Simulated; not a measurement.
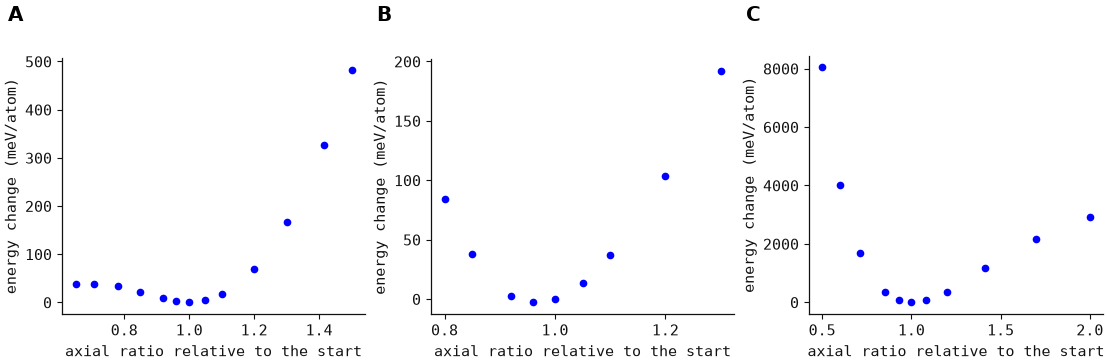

Each panel shows the energy change against relative axial ratio for one of these solids: Cu, Fm-3m (No. 225), 11.8 Å³/atom, path tetragonal; PtSe₂, P-3m1 (No. 164), 20.3 Å³/atom, path axial; SiC, F-43m (No. 216), 10.3 Å³/atom, path trigonal.

Method: deformation of a crystal at fixed volume, lengths along the axis scaled against those across it, fractional coordinates fixed, by plane-wave density functional theory with PAW datasets, free energies less that of the undisturbed cell, pressure positive in compression; scalar-relativistic. Level: PBE, no spin polarisation.

**Which panel belongs to which solid?**

A is Cu (energy change from 0 meV/atom to 483 meV/atom); B is PtSe₂ (energy change from −3 meV/atom to 192 meV/atom); C is SiC (energy change from 0 meV/atom to 8041 meV/atom).

For Cu, limits of the calculation: reference crystal is not relaxed.

For PtSe₂, limits of the calculation: reference crystal is not relaxed; the atomic fractions, and in a volume scan the shape, are frozen while scaling, which makes layered, chain and framework solids too stiff.

For SiC, limits of the calculation: atoms far too close at some points of the scan; gap closes along the scan on a mesh chosen for the insulator; reference crystal is not relaxed.

Run times: 33 of the runs behind this (PBE single point) took 2.2 to 29 s of wall time each (median 8.9 s), on one thread of various AMD EPYC, Arm Neoverse and Intel Xeon processors. Launch command: `dft run input.yaml --threads 1 --pin off --max-ram 2560MiB --backend cpu --events-out ev --progress --plain --runs-dir out`. The hosts were shared, and the program was a development build.
